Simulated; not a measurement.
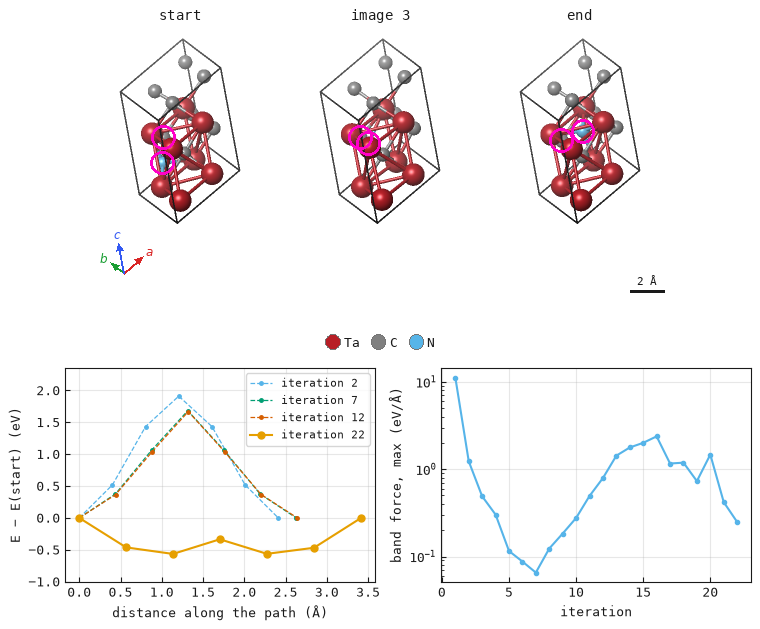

NEB run on a defect cell of composition Ta8C8N (17 atoms in the cell). Images are numbered from 0 (start) to 6 (end). The plot follows the band through its iterations. The picture is a ball-and-stick view of the reduced simulation cell (origin moved), seen slightly off an axis. The atoms that move most are ringed. Lengths and directions refer to the drawn axes. Bonds to atoms that aren't drawn are left out.

Level of theory: DFT PBEsol, scalar-relativistic, plane waves, PAW.

Input file:
```yaml
crystal:
  lattice:
    - [-4.4398331133, -4.4398331133, 0.0]
    - [0.0, -4.4398331133, 4.4398331133]
    - [-4.4398331133, 0.0, 4.4398331133]
  atoms:
    - { symbol: Ta, position: [0.4952256014, 0.5125286559, -0.004707908] }
    - { symbol: Ta, position: [-0.0009905252, 0.4990096496, 0.0012174994] }
    - { symbol: Ta, position: [0.4952504561, -0.0047331914, -0.0047817329] }
    - { symbol: Ta, position: [0.0124748765, -0.0047369022, -0.0047586179] }
    - { symbol: Ta, position: [0.5012066477, 0.4990034909, 0.4990342985] }
    - { symbol: Ta, position: [-0.0009962654, 0.4990096777, 0.4990420043] }
    - { symbol: Ta, position: [0.4952618992, -0.0047974246, 0.5124887185] }
    - { symbol: Ta, position: [-0.0009818848, 0.0011844737, 0.4989895906] }
    - { symbol: C, position: [0.7610449134, 0.2610125443, 0.2610412997] }
    - { symbol: C, position: [0.215138446, 0.2610244142, 0.2610443121] }
    - { symbol: C, position: [0.7610343164, 0.715152423, 0.2610289412] }
    - { symbol: C, position: [0.2509818848, 0.7510280648, 0.2452460713] }
    - { symbol: C, position: [0.7610456334, 0.2610248349, 0.7151372937] }
    - { symbol: C, position: [0.2509948056, 0.2452569302, 0.7509579957] }
    - { symbol: C, position: [0.7452375117, 0.7509960337, 0.7510084344] }
    - { symbol: C, position: [0.2509870925, 0.7509903223, 0.7510218131] }
    - { symbol: "N", position: [0.6245295562, 0.1246027362, 0.1245462343] }
basis:
  ecutwfc: 420
  xc_grid: 2
kpoints:
  mp_grid: { grid: [5, 5, 5], shift: [0.0, 0.0, 0.0] }
hamiltonian:
  xc: pbesol
scf:
  occupations: { method: gaussian, width: 0.1 }
output:
  forces: true
neb:
  images: 5
  f_tol: 0.05
  max_iterations: 70
  order_check: false
  final_atoms:
    - { symbol: Ta, position: [0.5009903504, 0.4992366239, 0.0009905252] }
    - { symbol: Ta, position: [-0.0011844737, 0.4991921795, 0.0009818848] }
    - { symbol: Ta, position: [0.5009903223, -0.0029445834, 0.0009962654] }
    - { symbol: Ta, position: [0.0047369022, 0.0029793563, -0.0124748765] }
    - { symbol: Ta, position: [0.5009965091, 0.4992444372, 0.4987933523] }
    - { symbol: Ta, position: [0.0047331914, 0.4857355318, 0.5047495439] }
    - { symbol: Ta, position: [0.4874713441, 0.0030463493, 0.5047743986] }
    - { symbol: Ta, position: [0.0047974246, 0.0029531932, 0.5047381008] }
    - { symbol: C, position: [0.7389874557, 0.2830987574, 0.2389550866] }
    - { symbol: C, position: [0.2490039663, 0.2472419798, 0.2547624883] }
    - { symbol: C, position: [0.7389751651, 0.737207762, 0.2389543666] }
    - { symbol: C, position: [0.284847577, 0.7372156805, 0.2389656836] }
    - { symbol: C, position: [0.7547430698, 0.2472097316, 0.7490051944] }
    - { symbol: C, position: [0.2489719352, 0.2472560209, 0.7490181152] }
    - { symbol: C, position: [0.7389755858, 0.7372071723, 0.784861554] }
    - { symbol: C, position: [0.2490096777, 0.7529992278, 0.7490129075] }
    - { symbol: "N", position: [0.8753972638, -0.1263214734, 0.3754704438] }
```

Command:
```bash
dft run input.yaml --threads 4 --pin off --max-ram 10240MiB --backend cpu --events-out ev --progress --plain --runs-dir out
```

Did the band converge, and can the barrier be trusted?

Answer. The result isn't final. The run hit its time limit after 22 iterations, unconverged. The largest component of the band force went from 11 to 0.25 eV/Å. The first iteration put the highest image at 5.11 eV. Relative to the start the highest point is image 0 at 0.00 eV and the end lies at 0.00 eV, but the profile dips to −0.57 eV at image 2 on the way, so there may be an intermediate minimum, or an end is no minimum.

Limits of the set-up: the periodic images lie only 6.3 Å apart, so the values are limited by the cell's size.

The PBEsol path search behind this (17 atoms in its input) was stopped at its time limit after 60 min of wall time on 4 threads of Arm Neoverse V2, with a peak memory of 4.2 GiB. The host was shared, and the program was a development build.
